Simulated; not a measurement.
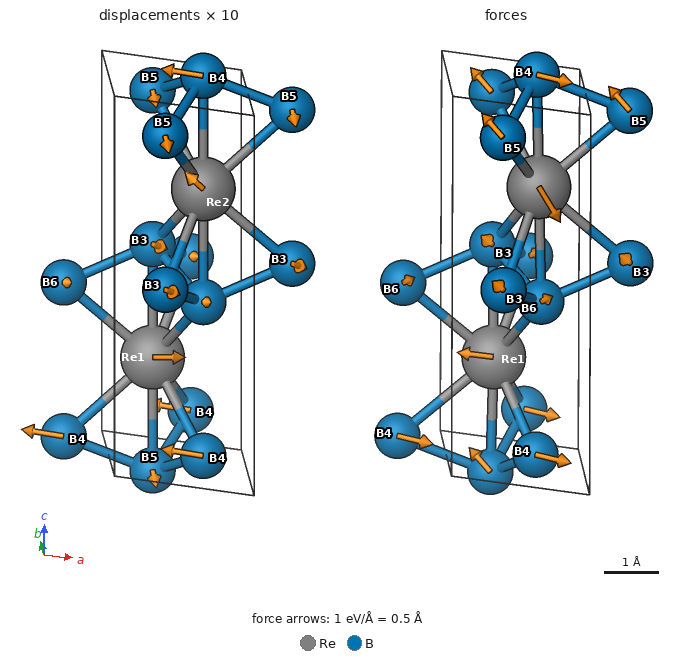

Left: crystalline ReB$_{2}$ (built on the ReB2-type type), with orange arrows for the displacements applied to it (without the part that the change of the cell carries along). Right: the displaced structure with the computed forces. Besides, the cell is strained by +0.5 % roughly along [3 3 1], −0.5 % along [2 2 −1], −1.7 % along [2 −1 0] (volume −1.7 %). Style: ball-and-stick. Shown: the cell of the calculation, from a free direction.

Method: DFT PBE, scalar-relativistic, plane waves, PAW. (plane-wave cutoff 420 eV; k-point mesh 12 × 12 × 4; occupations gaussian; smearing width 0.05 eV; no spin polarisation)

Describe the distortion and the response.

Atoms are displaced by up to 0.08 Å (root mean square over those that move 0.06 Å) relative to the cell: B4 0.08 Å roughly along [−3 −1 0], Re1 0.06 Å along [2 1 0]. No relaxation follows. Near-neighbour distances before and after: B–Re 2.264 → 2.171 to 2.365 Å, B–B 1.825 → 1.734 to 1.905 Å, B–Re 2.232 → 2.200 to 2.260 Å. The space group (tolerance 0.01 Å) goes from P6_3/mmc (No. 194) to P1 (No. 1). Energy change: +38.8 meV per atom. The pressure goes from 0.0 to 7.3 GPa. The principal stresses (compression positive) are 14.7 GPa along [1 −2 0], 6.8 GPa along [3 2 −2], 0.4 GPa roughly along [3 3 1]. The largest force is 1.7 eV/Å, on Re2, along [2 1 −1]. The forces mostly point back along the displacements (cosine −0.90).

Wall times with 6 atoms in the input: PBE cell relaxation, 7.2 s; PBE single point, 7.3 s. They ran on 4 threads of Arm Neoverse V2. Launch command: `dft run input.yaml --threads 4 --pin off --max-ram 7168MiB --backend cpu --events-out ev --progress --plain --runs-dir out`. The times give a sense of scale, and aren't a controlled comparison. The hosts were shared, so the times are rough. The program was a development build.
